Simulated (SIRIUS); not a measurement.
# TaRu (Pm-3m) in SIRIUS: equation of state

Aim: energy against volume of TaRu in PBEsol, for its equilibrium volume and stiffness.

Everything below comes from runs of SIRIUS 7.12.0. Logs are shortened: lines on timing, memory, paths and dates and some standing lists are left out, and cuts for length are marked. The log counts tension as positive stress, the text compression.

### Step 1. The crystal as given

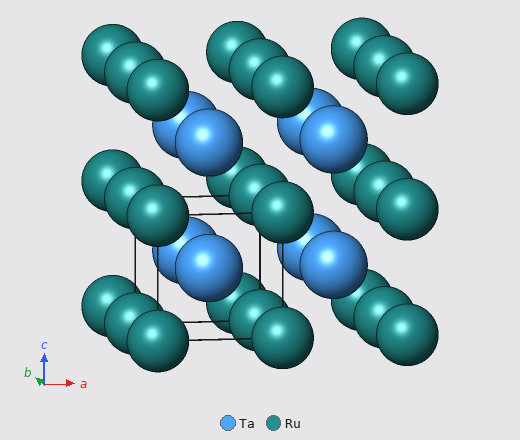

The structure, seen slightly off an axis (tantalum blue, ruthenium teal).

### Step 2. Single point, PBEsol, 15.21 Å³/atom (volume scaled by 0.94)

Input file sirius.json:

```json
{
  "control": {
    "processing_unit": "cpu",
    "verbosity": 2,
    "num_bands_to_print": 23,
    "print_forces": true,
    "print_stress": true
  },
  "parameters": {
    "electronic_structure_method": "pseudopotential",
    "xc_functionals": ["XC_GGA_X_PBE_SOL", "XC_GGA_C_PBE_SOL"],
    "gk_cutoff": 9.2,
    "pw_cutoff": 18.4,
    "ngridk": [8, 8, 8],
    "shiftk": [0, 0, 0],
    "smearing": "fermi_dirac",
    "smearing_width": 0.0018374661,
    "num_bands": 23,
    "num_mag_dims": 0,
    "num_dft_iter": 100,
    "energy_tol": 1e-08,
    "density_tol": 1e-06
  },
  "iterative_solver": {
    "type": "davidson",
    "min_tolerance": 1e-10
  },
  "mixer": {
    "type": "anderson",
    "beta": 0.7,
    "max_history": 8
  },
  "settings": {
    "tol_ne": 1e-10,
    "pseudo_grid_cutoff": 6.5
  },
  "unit_cell": {
    "lattice_vectors": [
      [1.0, 0.0, 0.0],
      [0.0, 1.0, 0.0],
      [0.0, 0.0, 1.0]
    ],
    "lattice_vectors_scale": 5.8996133321,
    "atom_coordinate_units": "lattice",
    "atom_types": ["Ta", "Ru"],
    "atom_files": {
      "Ru": "Ru.json",
      "Ta": "Ta.json"
    },
    "atoms": {
      "Ta": [
        [0.5, 0.5, 0.5]
      ],
      "Ru": [
        [0.0, 0.0, 0.0]
      ]
    }
  }
}
```

Potentials or basis: PseudoDojo 0.4.1 PBEsol standard (scalar relativistic).

On the command line:

```sh
$ upf_to_json Ru.upf
$ upf_to_json Ta.upf
$ OMP_NUM_THREADS=1 sirius.scf --input=sirius.json --output=out.json --task=0
```

What it wrote:

```text
[info] SIRIUS version : 7.12.0
[info] number of MPI ranks           : 1
[info] MPI grid                      : 1 1
[info] maximum number of OMP threads : 1
[fft] FFT context for density and potential
[fft] =====================================
[fft]   comm size                             : 1
[fft]   plane wave cutoff                     : 18.4
[fft]   grid size                             : 40 40 40   total : 64000
[fft]   grid limits                           : -19 20   -19 20   -19 20
[fft]   number of G-vectors within the cutoff : 10816
[fft]   local number of G-vectors             : 10816
[fft]   number of G-shells                    : 607
[fft] FFT context for coarse grid
[fft] =====================================
[fft]   comm size                             : 1
[fft]   plane wave cutoff                     : 18.4
[fft]   grid size                             : 40 40 40   total : 64000
[fft]   grid limits                           : -19 20   -19 20   -19 20
[fft]   number of G-vectors within the cutoff : 10816
[fft]   local number of G-vectors             : 10816
[fft]   number of G-shells                    : 607
[unit cell] lattice vectors
[unit cell]   a1 :       5.8996133321      0.0000000000      0.0000000000
[unit cell]   a2 :       0.0000000000      5.8996133321      0.0000000000
[unit cell]   a3 :       0.0000000000      0.0000000000      5.8996133321
[unit cell] reciprocal lattice vectors
[unit cell]   b1 :       1.0650164601      0.0000000000      0.0000000000
[unit cell]   b2 :       0.0000000000      1.0650164601      0.0000000000
[unit cell]   b3 :       0.0000000000      0.0000000000      1.0650164601
[unit cell] unit cell volume :       205.33862292 [a.u.^3]
[unit cell] 1/sqrt(omega)    :         0.06978542
[unit cell] MT volume        :         0.00000000 ( 0.00%)
[unit cell] IT volume        :       205.33862292 (100.00%)
[unit cell] number of atom types : 2
[unit cell] type id : 0 symbol : Ta mt_radius :  14.310000 num_atoms : 1
[unit cell] type id : 1 symbol : Ru mt_radius :  15.830000 num_atoms : 1
[unit cell] total number of atoms : 2
[unit cell] number of symmetry classes : 2
[unit cell] number of PAW atoms : 0
[unit cell] atom id  type id  class id             position                      vector_field
[unit cell] ------------------------------------------------------------------------------------------
[unit cell]      0        0        0      0.50000   0.50000   0.50000      0.00000   0.00000   0.00000
[unit cell]      1        1        1      0.00000   0.00000   0.00000      0.00000   0.00000   0.00000
[unit cell] atom id         position (Cartesian, a.u.)
[unit cell] ---------------------------------------------
[unit cell]      0       2.949807    2.949807    2.949807
[unit cell]      1       0.000000    0.000000    0.000000
[unit cell] class id : 0 atom id : 0
[unit cell] class id : 1 atom id : 1
[unit cell] minimum bond length:     5.109215
[unit cell] total number of pseudo wave-functions: 20
[sym] space group number   : 221
[sym] international symbol : Pm-3m
[sym] Hall symbol          : -P 4 2 3
[sym] space group transformation matrix :
[sym]   1.0000  0.0000  0.0000
[sym]   0.0000  1.0000  0.0000
[sym]   0.0000  0.0000  1.0000
[sym] space group origin shift :
[sym]   0.0000  0.0000  0.0000
[sym] number of space group operations  : 48
[sym] number of magnetic group operations : 48
[sym] metric tensor error: 0.0000e+00
[sym] rotation matrix error: 3.3307e-16
[sym] symmetry operations
[... list of symmetry operations ...]
[atom type] label          : Ta
[... 282 lines left out ...]
[diagonalize] ik:    1   -1.864886   -1.693546   -0.763490   -0.762748   -0.762748   -0.458504   -0.456283   -0.456283    0.502657    0.599319    0.603094    0.731245    0.731245    0.736767    0.847940    0.869387    0.944778    0.944778    0.975493    1.093586    1.185396    1.185396    1.385404
[diagonalize] ik:    2   -1.864726   -1.693410   -0.764963   -0.762438   -0.762438   -0.463828   -0.456336   -0.456336    0.539569    0.618815    0.628618    0.729910    0.729910    0.748782    0.808061    0.879876    0.884871    0.884871    0.951675    1.027201    1.285511    1.285511    1.397814
[diagonalize] ik:    3   -1.864566   -1.693273   -0.766423   -0.762127   -0.762127   -0.469032   -0.456390   -0.456390    0.589632    0.648480    0.649866    0.731250    0.731250    0.760112    0.763626    0.840152    0.840152    0.872705    0.925748    0.995519    1.393023    1.393023    1.401672
[diagonalize] ik:    4   -1.864500   -1.693216   -0.767025   -0.761998   -0.761998   -0.471154   -0.456413   -0.456413    0.626121    0.646199    0.671517    0.730002    0.733138    0.733138    0.771133    0.822894    0.822894    0.859256    0.913837    0.997626    1.357788    1.383783    1.411841
[diagonalize] ...
[diagonalize] ik:   30   -1.864009   -1.692276   -0.767052   -0.767052   -0.763912   -0.467806   -0.467806   -0.461821    0.629430    0.639462    0.665875    0.665875    0.772889    0.772889    0.813479    0.830680    0.922798    0.988958    1.093376    1.093376    1.142716    1.182318    1.307549
[diagonalize] ik:   31   -1.863990   -1.692240   -0.766118   -0.765889   -0.765889   -0.466573   -0.466573   -0.465937    0.646087    0.673557    0.673557    0.699722    0.709403    0.709403    0.833306    0.833306    0.948163    0.948163    1.063450    1.159998    1.207773    1.207773    1.212064
[diagonalize] ik:   32   -1.863942   -1.692151   -0.766699   -0.765935   -0.765687   -0.468192   -0.466737   -0.466074    0.652651    0.661660    0.679246    0.696287    0.713126    0.732320    0.820566    0.829790    0.948870    0.976588    1.106125    1.130338    1.146008    1.204897    1.244153
[diagonalize] ik:   33   -1.863894   -1.692061   -0.766533   -0.766533   -0.765615   -0.468274   -0.468274   -0.466542    0.665258    0.672369    0.672369    0.684138    0.731046    0.731046    0.814638    0.823896    0.964335    0.991601    1.120023    1.124967    1.156122    1.156122    1.257268
[diagonalize] ik:   34   -1.863847   -1.691972   -0.766317   -0.766317   -0.766317   -0.468469   -0.468469   -0.468469    0.680888    0.680888    0.680888    0.709756    0.709756    0.709756    0.815122    0.815122    0.992712    0.992712    1.095020    1.128043    1.187981    1.187981    1.187981
[find] Charges and magnetic moments
[find] --------------------------------------------------------------------------------
[find] total charge          : 29.000000
[find] Energy
[find] --------------------------------------------------------------------------------
[find] valence_eval_sum               :      -5.53762874
[find] <rho|V^{XC}>                   :     -24.25759836
[find] <rho|E^{XC}>                   :     -31.72361149
[find] <mag|B^{XC}>                   :       0.00000000
[find] <rho|V^{H}>                    :      45.29876870
[find] one-electron contribution      :     -26.57879908 (Ha),     -53.15759815 (Ry)
[find] hartree contribution           :      22.64938435
[find] xc contribution                :     -31.72361149
[find] ewald contribution             :    -130.47099069
[find] PAW contribution               :       0.00000000
[find] smearing (-TS)                 :      -0.00092113
[find] SCF correction                 :       0.00000171
[find] Total energy                   :    -166.12401520 (Ha),    -332.24803040 (Ry)
[find] Free energy (E-TS)             :    -166.12493633 (Ha),    -332.24987267 (Ry)
[find] band gap (eV)                  :       0.00000000
[find] Efermi                         :       0.82565650
[find] iteration : 12, RMS (target) : 3.0715e-07 (1.0000e-06) , energy difference (target) : -2.9644e-09 (1.0000e-08)
[find] bands are converged : true
[find] iterative solver converged : false
[find] converged after 13 SCF iterations!
[find] Charges and magnetic moments
[find] --------------------------------------------------------------------------------
[find] total charge          : 29.000000
[find] Energy
[find] --------------------------------------------------------------------------------
[find] valence_eval_sum               :      -5.53762874
[find] <rho|V^{XC}>                   :     -24.25759836
[find] <rho|E^{XC}>                   :     -31.72361149
[find] <mag|B^{XC}>                   :       0.00000000
[find] <rho|V^{H}>                    :      45.29876870
[find] one-electron contribution      :     -26.57879908 (Ha),     -53.15759815 (Ry)
[find] hartree contribution           :      22.64938435
[find] xc contribution                :     -31.72361149
[find] ewald contribution             :    -130.47099069
[find] PAW contribution               :       0.00000000
[find] smearing (-TS)                 :      -0.00092113
[find] SCF correction                 :       0.00000171
[find] Total energy                   :    -166.12401520 (Ha),    -332.24803040 (Ry)
[find] Free energy (E-TS)             :    -166.12493633 (Ha),    -332.24987267 (Ry)
[find] band gap (eV)                  :       0.00000000
[find] Efermi                         :       0.82565650
[ground_state] === stress tensor components [kbar] ===
[ground_state] === stress_kin ===
[ground_state] -47577.150003    0.000000   -0.000000
[ground_state]     0.000000-47577.150003    0.000000
[ground_state]    -0.000000    0.000000-47577.150003
[ground_state] === stress_har ===
[ground_state] -10817.380530    0.000000    0.000000
[ground_state]     0.000000-10817.380530   -0.000000
[ground_state]     0.000000   -0.000000-10817.380530
[ground_state] === stress_ewald ===
[ground_state] 62313.144264    0.000000    0.000000
[ground_state]     0.00000062313.144264   -0.000000
[ground_state]     0.000000   -0.00000062313.144264
[ground_state] === stress_vloc ===
[ground_state]  9529.974466    0.000000    0.000000
[ground_state]     0.000000 9529.974466    0.000000
[ground_state]     0.000000    0.000000 9529.974466
[ground_state] === stress_xc ===
[ground_state] -10554.613863    0.000000    0.000000
[ground_state]     0.000000-10554.613863    0.000000
[ground_state]     0.000000    0.000000-10554.613863
[ground_state] === stress_core ===
[ground_state] 21420.370664    0.000000    0.000000
[ground_state]     0.00000021420.370664    0.000000
[ground_state]     0.000000    0.00000021420.370664
[ground_state] === stress_nonloc ===
[ground_state] -24369.384591    0.000000   -0.000000
[ground_state]     0.000000-24369.384591    0.000000
[ground_state]    -0.000000    0.000000-24369.384591
[ground_state] === stress_us_nl ===
[ground_state] -24369.384591    0.000000   -0.000000
[ground_state]     0.000000-24369.384591    0.000000
[ground_state]    -0.000000    0.000000-24369.384591
[ground_state] === stress_total ===
[ground_state]   -55.039592    0.000000   -0.000000
[ground_state]     0.000000  -55.039592    0.000000
[ground_state]    -0.000000    0.000000  -55.039592
[ground_state] ==== total Forces in Ha/bohr =====
[ground_state] atom:    0, force:       0.0000000      0.0000000      0.0000000
[ground_state] atom:    1, force:       0.0000000      0.0000000      0.0000000
[ground_state] ==== ultrasoft contribution from Qij =====
[ground_state] atom:    0, force:       0.0000000      0.0000000      0.0000000
[ground_state] atom:    1, force:       0.0000000      0.0000000      0.0000000
[ground_state] ==== non-local contribution from Beta-projector =====
[ground_state] atom:    0, force:       0.0000000      0.0000000      0.0000000
[ground_state] atom:    1, force:       0.0000000      0.0000000      0.0000000
[ground_state] ==== contribution from local potential =====
[ground_state] atom:    0, force:       0.0000000      0.0000000      0.0000000
[ground_state] atom:    1, force:       0.0000000      0.0000000      0.0000000
[ground_state] ==== contribution from core density =====
[ground_state] atom:    0, force:       0.0000000      0.0000000      0.0000000
[ground_state] atom:    1, force:       0.0000000      0.0000000      0.0000000
[ground_state] ==== Ewald forces from ions =====
[ground_state] atom:    0, force:       0.0000000      0.0000000      0.0000000
[ground_state] atom:    1, force:       0.0000000      0.0000000      0.0000000
[~DFT_ground_state] local op. applied: 22360
[~DFT_ground_state] evp. work count: 3927.22
[~DFT_ground_state] number of iterative solver steps: 947
```

Run time: 19 s. Hardware: 1 thread of AMD EPYC 9R45 (Zen 5), shared host; peak memory 0.33 GiB.

What came out:

| Quantity | Value |
| --- | --- |
| Free energy | -4520.4898 eV |
| Pressure | 5.5 GPa |
| Band gap on the k mesh | none (metal or under the smearing width) |

### Step 3. Single point, PBEsol, 15.54 Å³/atom (volume scaled by 0.96)

sirius.json: that of step 2 with these lines changed.

```diff
@@ -42,3 +42,3 @@
     ],
-    "lattice_vectors_scale": 5.8996133321,
+    "lattice_vectors_scale": 5.9411612738,
     "atom_coordinate_units": "lattice",
```

Potentials or basis: PseudoDojo 0.4.1 PBEsol standard (scalar relativistic).

On the command line:

```sh
$ upf_to_json Ru.upf
$ upf_to_json Ta.upf
$ OMP_NUM_THREADS=1 sirius.scf --input=sirius.json --output=out.json --task=0
```

Wall time 20 s (1 thread of AMD EPYC 9R45 (Zen 5), shared host); peak memory 0.36 GiB.

Results (log left out):

```
Free energy            : -4520.5000 eV
Pressure               : -0.4 GPa
Band gap on the k mesh : none (metal or under the smearing width)
```

### Step 4. Single point, PBEsol, 15.86 Å³/atom (volume scaled by 0.98)

sirius.json: that of step 3 with these lines changed.

```diff
@@ -42,3 +42,3 @@
     ],
-    "lattice_vectors_scale": 5.9411612738,
+    "lattice_vectors_scale": 5.9821360946,
     "atom_coordinate_units": "lattice",
```

On the command line:

```sh
$ upf_to_json Ru.upf
$ upf_to_json Ta.upf
$ OMP_NUM_THREADS=1 sirius.scf --input=sirius.json --output=out.json --task=0
```

Run time: 22 s. Hardware: 1 thread of AMD EPYC 9R45 (Zen 5), shared host; peak memory 0.34 GiB.

It converged, with:

| Property | Result |
| --- | --- |
| Free energy | -4520.4874 eV |
| Pressure | -5.7 GPa |
| Band gap on the k mesh | none (metal or under the smearing width) |

### Step 5. Single point, PBEsol, 16.51 Å³/atom (volume scaled by 1.02)

sirius.json: that of step 4 with these lines changed.

```diff
@@ -42,3 +42,3 @@
     ],
-    "lattice_vectors_scale": 5.9821360946,
+    "lattice_vectors_scale": 6.0624428061,
     "atom_coordinate_units": "lattice",
```

On the command line:

```sh
$ upf_to_json Ru.upf
$ upf_to_json Ta.upf
$ OMP_NUM_THREADS=1 sirius.scf --input=sirius.json --output=out.json --task=0
```

Wall time 21 s (1 thread of AMD EPYC 9R45 (Zen 5), shared host); peak memory 0.35 GiB.

The run converged. Its results:

| Property | Result |
| --- | --- |
| Free energy | -4520.4035 eV |
| Pressure | -14.7 GPa |
| Band gap on the k mesh | none (metal or under the smearing width) |

### Step 6. Single point, PBEsol, 16.83 Å³/atom (volume scaled by 1.04)

sirius.json: that of step 5 with these lines changed.

```diff
@@ -42,3 +42,3 @@
     ],
-    "lattice_vectors_scale": 6.0624428061,
+    "lattice_vectors_scale": 6.1018104209,
     "atom_coordinate_units": "lattice",
```

Potentials or basis: PseudoDojo 0.4.1 PBEsol standard (scalar relativistic).

On the command line:

```sh
$ upf_to_json Ru.upf
$ upf_to_json Ta.upf
$ OMP_NUM_THREADS=1 sirius.scf --input=sirius.json --output=out.json --task=0
```

It took 23 s on 1 thread of AMD EPYC 9R45 (Zen 5), shared host; peak memory 0.38 GiB.

Results (log left out):

| Item | Value |
| --- | --- |
| Free energy | -4520.3362 eV |
| Pressure | -18.6 GPa |
| Band gap on the k mesh | none (metal or under the smearing width) |

### Step 7. Single point, PBEsol, 17.16 Å³/atom (volume scaled by 1.06)

sirius.json: that of step 6 with these lines changed.

```diff
@@ -42,3 +42,3 @@
     ],
-    "lattice_vectors_scale": 6.1018104209,
+    "lattice_vectors_scale": 6.1406765033,
     "atom_coordinate_units": "lattice",
```

On the command line:

```sh
$ upf_to_json Ru.upf
$ upf_to_json Ta.upf
$ OMP_NUM_THREADS=1 sirius.scf --input=sirius.json --output=out.json --task=0
```

Run time: 23 s. Hardware: 1 thread of AMD EPYC 9R45 (Zen 5), shared host; peak memory 0.38 GiB.

The run converged. Its results:

```yaml
Free_energy: -4520.2543 eV
Pressure: -22.0 GPa
Band_gap_on_the_k_mesh: none (metal or under the smearing width)
```

### Step 8. Equation of state, PBEsol

Potentials or basis: PseudoDojo 0.4.1 PBEsol standard (scalar relativistic).

This step only gathers the single runs of the series.

What came out:

```yaml
Equilibrium_volume: 15.51 Å³/atom
Bulk_modulus: 271 GPa
Pressure_derivative_of_the_bulk_modulus: 4.4
```

Energy against volume, from the lowest point:
| volume (Å³/atom) | energy (meV/atom) |
| --- | --- |
| 15.214 | 5.07 |
| 15.538 | 0.00 |
| 15.861 | 6.28 |
| 16.185 | 22.72 |
| 16.509 | 48.24 |
| 16.833 | 81.90 |
| 17.156 | 122.83 |

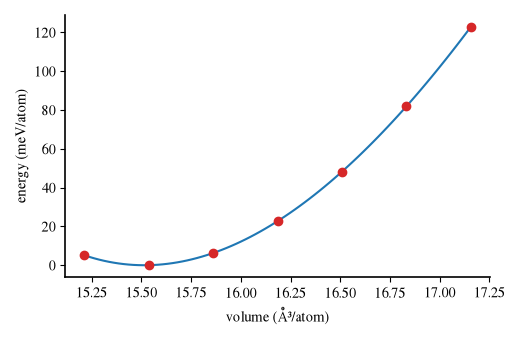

The points and the Birch-Murnaghan fit.

The run has no spin-orbit coupling, so splittings on Ta are missing.
